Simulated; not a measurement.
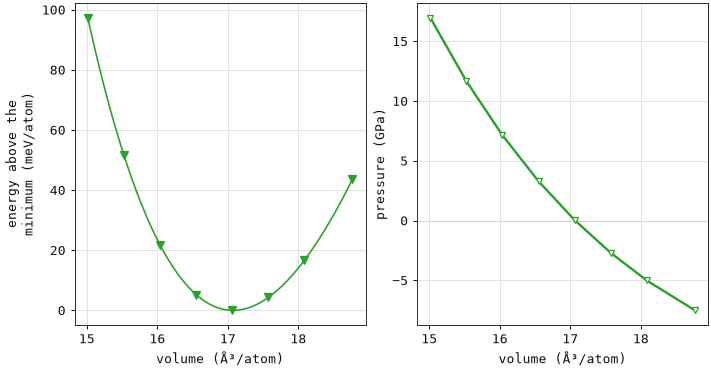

Method: third-order Birch-Murnaghan fit to density functional energies at scaled volumes of the given relaxed cell, shape and atoms relaxed at each volume (as far as symmetry leaves them free); energies count from the fitted minimum; plane waves with PAW datasets, Γ-centred k mesh. Level: r2SCAN, collinear spin. The state reached is ferromagnetic.

| setting | value |
| --- | --- |
| wave cutoff | 500 eV |
| k mesh | 10×10×10 |
| occupations | Gaussian |
| smearing width | 0.1 eV |

Cell as given: a = 4.803 Å, b = 4.803 Å, c = 4.803 Å, α = 109.47°, β = 109.47°, γ = 109.47°; 5 atoms.

**Figure.** Energy above the minimum and pressure against volume for MnGa₄, space group Im-3m (No. 229).

A third-order Birch–Murnaghan fit gives V0 = 17.07 Å³/atom, B0 = 99.1 GPa and B′ = 4.5. The energy above the minimum is 97.3 meV/atom at volume 15.013 Å³/atom and 43.6 meV/atom at 18.767 Å³/atom; the lowest computed point is at volume 17.061 Å³/atom (0.0 meV/atom). The pressure falls from 16.98 GPa at volume 15.013 Å³/atom to −7.51 GPa at 18.767 Å³/atom, and changes sign near 17.07 Å³/atom. The solid is metallic at every point.

Note: state may not be the lowest.

Wall time of the runs with 5 atoms in the input, where recorded: r2SCAN single point (7 runs), 39 s to 3 min each; r2SCAN cell relaxation, 94 s. They ran on one thread of Intel Xeon 6975P-C (Granite Rapids) or Intel Xeon at 2.5 GHz (Skylake/Cascade Lake). This isn't a like-for-like benchmark. The hosts were shared, so the times are rough. The program was a development build.
